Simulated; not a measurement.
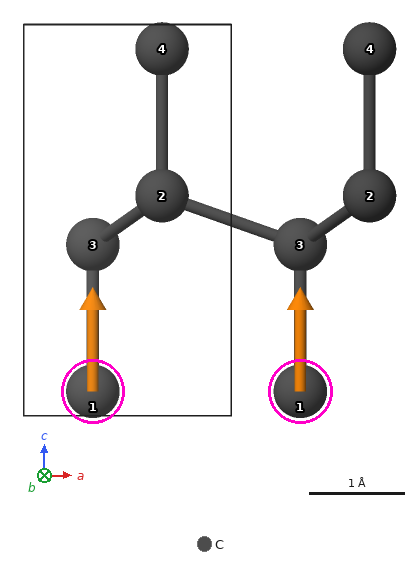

A scan of crystalline C (P6_3/mmc): C1 (one in each cell of 4 atoms) is moved towards the nearest copy of atom 3 (C) at 1.544 Å, all else fixed. The picture shows the reference cell. The orange arrows give the direction of positive displacement. The ringed atoms are those of the scanned coordinate. The picture is a ball-and-stick view of the cell of the calculation, repeated 2 × 2 × 1 with one cell outlined, seen along the b axis.

Level of theory: DFT r2SCAN, scalar-relativistic, plane waves, PAW. (plane-wave cutoff 500 eV; k-point mesh 12 × 12 × 6; occupations gaussian; smearing width 0.05 eV; no spin polarisation). Energies (free energies at the smearing named) are counted from the cell as listed in its source, which wasn't relaxed.

```
C
1.0
     2.52210    0.00000    0.00000
    -1.26105    2.18420    0.00000
     0.00000    0.00000    4.11860
C
4
Direct
  0.33333 0.66667 0.06250
  0.66667 0.33333 0.56250
  0.33333 0.66667 0.43750
  0.66667 0.33333 0.93750
```

Q: Give the energy at each point (the displacement: −0.60, −0.40, −0.20, 0.00, 0.10, 0.20, 0.30, 0.40, 0.50, 0.60 Å).

A:
```tsv
displacement (Å)	E − E(ref) (eV/cell)
−0.60	5.41
−0.40	3.00
−0.20	0.89
0.00	0.00
0.10	0.27
0.20	1.19
0.30	2.96
0.40	5.87
0.50	10.42
0.60	17.52
```

Of the computed points the lowest is at the displacement 0.00 Å, 0.00 eV/cell. A fit over the points gives a curvature at zero of about 52 eV/Å². The well is lopsided: at ±0.60 Å the energy is 3.2 times higher on the positive side. At the highest point the shortest interatomic distance is 0.94 Å, against 1.54 Å in the reference. The distortion takes the space group from P6_3/mmc to P3m1. The band gap on the mesh, 3.66 eV in the reference, closes at −0.60 Å, −0.40 Å, 0.30 Å, 0.40 Å, 0.50 Å, 0.60 Å.

Timing: 10 of the runs behind this (r2SCAN single point; inputs of 4 atoms) took 0.96 to 2.6 s of wall time each (median 1.1 s), on 1 to 2 threads of AMD EPYC 9R45 (Zen 5) or Intel Xeon Platinum 8259CL (Skylake/Cascade Lake). Launch command of the longest: `dft run input.yaml --threads 1 --pin off --max-ram 2560MiB --backend cpu --events-out ev --progress --plain --runs-dir out`. The hosts were shared, so the times are rough. The program was a development build.
